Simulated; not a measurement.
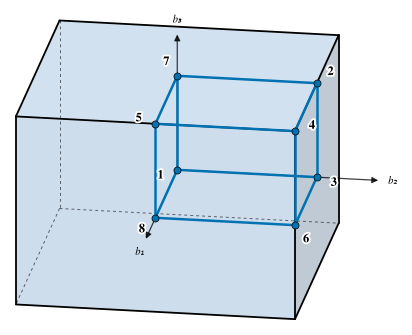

For AlInSbAs, the geometry relaxed with DFT PBE, scalar-relativistic, plane waves, PAW: the first Brillouin zone of a primitive orthorhombic lattice (oP; extended symbol oP1) is drawn with its special points numbered. The drawing is computed from the coordinates (standard cell, symmetry found to 0.002 Å).

a = 4.346 Å, b = 4.392 Å, c = 6.204 Å, α = 90.00°, β = 90.00°, γ = 90.00°.

Labels and path follow the convention of Hinuma et al. (2017), as computed by seekpath; the arrows show the directions of the reciprocal primitive vectors b₁, b₂, b₃, in which coordinates are given.

**Give the label and coordinates of each numbered point.**

| no. | label | coordinates |
| --- | --- | --- |
| 1 | Γ | (0, 0, 0) |
| 2 | T | (0, 1/2, 1/2) |
| 3 | Y | (0, 1/2, 0) |
| 4 | R | (1/2, 1/2, 1/2) |
| 5 | U | (1/2, 0, 1/2) |
| 6 | S | (1/2, 1/2, 0) |
| 7 | Z | (0, 0, 1/2) |
| 8 | X | (1/2, 0, 0) |

Time and hardware: the PBE cell relaxation behind this (8 atoms in its input) took 3.2 min of wall time on one thread of Intel Xeon 6975P-C (Granite Rapids), with a peak memory of 0.82 GiB. The host was shared, and the program was a development build.
